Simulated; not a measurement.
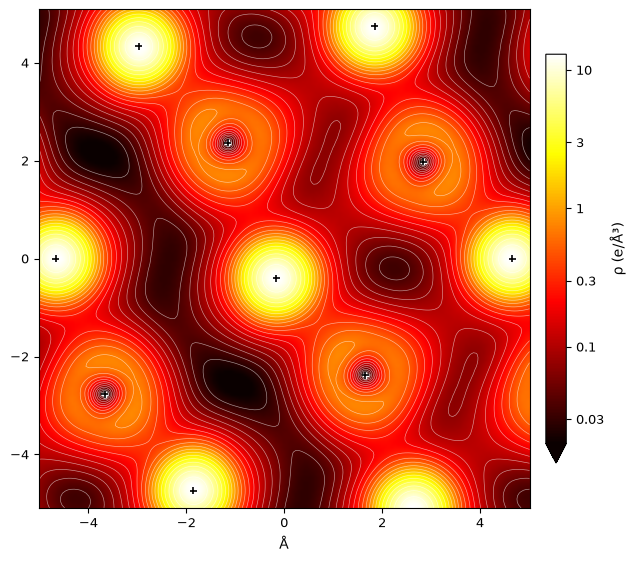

The valence electron density on a plane through atoms (crosses mark nuclei in the plane).

All numbers below come from an electronic-structure code, DFT PBE, scalar-relativistic, plane waves, PAW.

Candidates:
A. Cu, a = 2.57 Å, b = 2.57 Å, c = 4.19 Å, α = 90.00°, β = 90.00°, γ = 120.00°. Space group P6₃/mmc; a cell that goes back to a database of computed crystals (as listed there, or changed since), not necessarily the ambient phase; computed without spin polarisation.
B. HfO₂, a = 6.78 Å, b = 7.33 Å, c = 7.33 Å, α = 90.57°, β = 116.24°, γ = 116.24°. Space group P2₁/c; a cell that goes back to a database of computed crystals (as listed there, or changed since), not necessarily the ambient phase.
C. InP₃, a = 9.33 Å, b = 9.33 Å, c = 9.33 Å, α = 107.54°, β = 107.54°, γ = 107.54°. Space group R-3m.

Q: Which candidate gave the map?

A: Candidate C: InP₃ on the (011̄) plane of the calculation cell, which holds In and P. In–P (2.68 Å): ρ is about 0.36 e/Å³ halfway. In–P (2.94 Å): ρ at the midpoint is about 0.23 e/Å³.

Time and hardware: 3 timed runs behind this (PBE single point; inputs of 2 to 32 atoms) took 4.3 to 9.7 s of wall time each, on 1 to 4 threads of various AMD EPYC and Intel Xeon processors. The hosts were shared, and the program was a development build.
